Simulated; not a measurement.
Here is a crystal structure:

```yaml
crystal:
  lattice:
    - [3.04559, 0.00000, 0.00000]
    - [-1.52279, 2.63756, 0.00000]
    - [0.00000, 0.00000, 16.07240]
  atoms:
    - { symbol: Ti, position: [0.66667, 0.33333, 0.21720] }
    - { symbol: Ti, position: [0.33333, 0.66667, 0.07107] }
    - { symbol: Ti, position: [0.66667, 0.33333, 0.78784] }
    - { symbol: Ti, position: [0.00000, 0.00000, 0.64656] }
    - { symbol: Ti, position: [0.00000, 0.00000, 0.36333] }
    - { symbol: Al, position: [0.66667, 0.33333, 0.50546] }
    - { symbol: Al, position: [0.00000, 0.00000, 0.92894] }
    - { symbol: C, position: [0.33333, 0.66667, 0.29688] }
    - { symbol: C, position: [0.00000, 0.00000, 0.13752] }
    - { symbol: C, position: [0.33333, 0.66667, 0.71720] }
```

> Characterise the structure given above.

The formula is Ti₅Al₂C₃. The lattice is primitive hexagonal and the space group P3m1 (No. 156). Counting shared atoms by their share gives 5 Ti, 2 Al, 3 C, or 10 atoms. Taking every contact within bonding distance, one finds Ti 9 to 12 (mean 9.6), Al 6 and C 6. Some metal-metal contacts may not be counted.

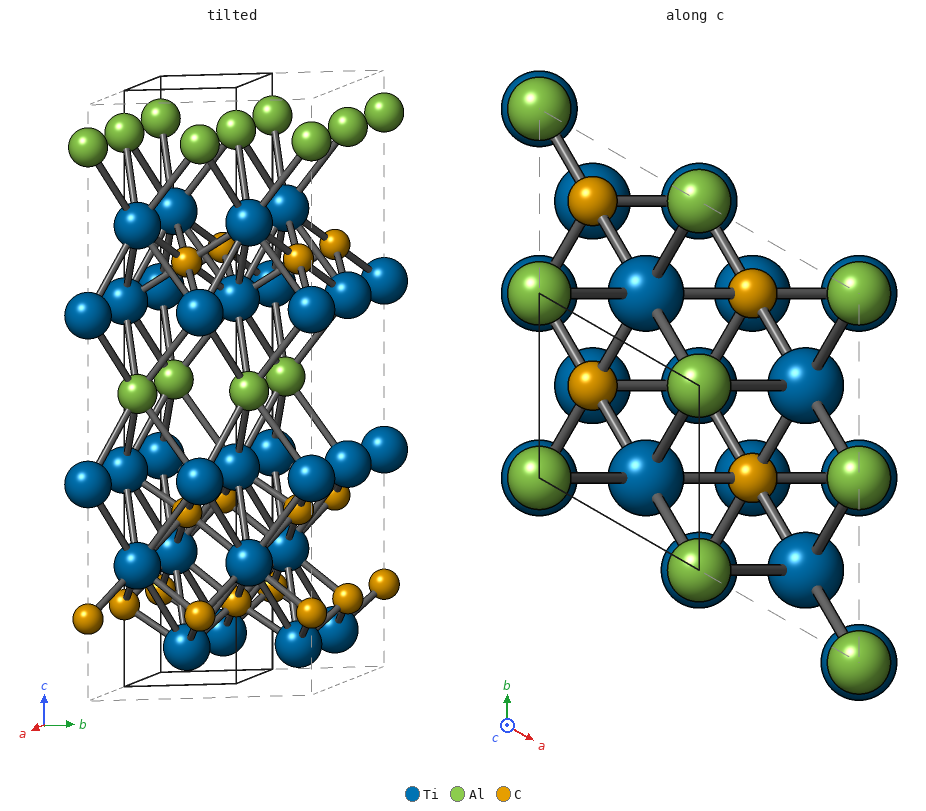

Shown here is a ball-and-stick view of the crystal, taken slightly off an axis and along the c axis. A 2×2×1 array of cells is drawn; the conventional unit cell has the solid edges.

It goes back to a structure listed in the Materials Project. The cell was then strained or its atoms displaced on purpose. A calculation with the program used it as input.

Cost: the PBEsol single point behind this (10 atoms in its input) took 70 s (wall time) on 2 threads of Arm Neoverse V2, with a peak memory of 0.98 GiB. The command was `dft run input.yaml --threads 2 --pin off --max-ram 5120MiB --backend cpu --events-out ev --progress --plain --runs-dir out`. The host was shared, so the time is rough. The program was a development build.
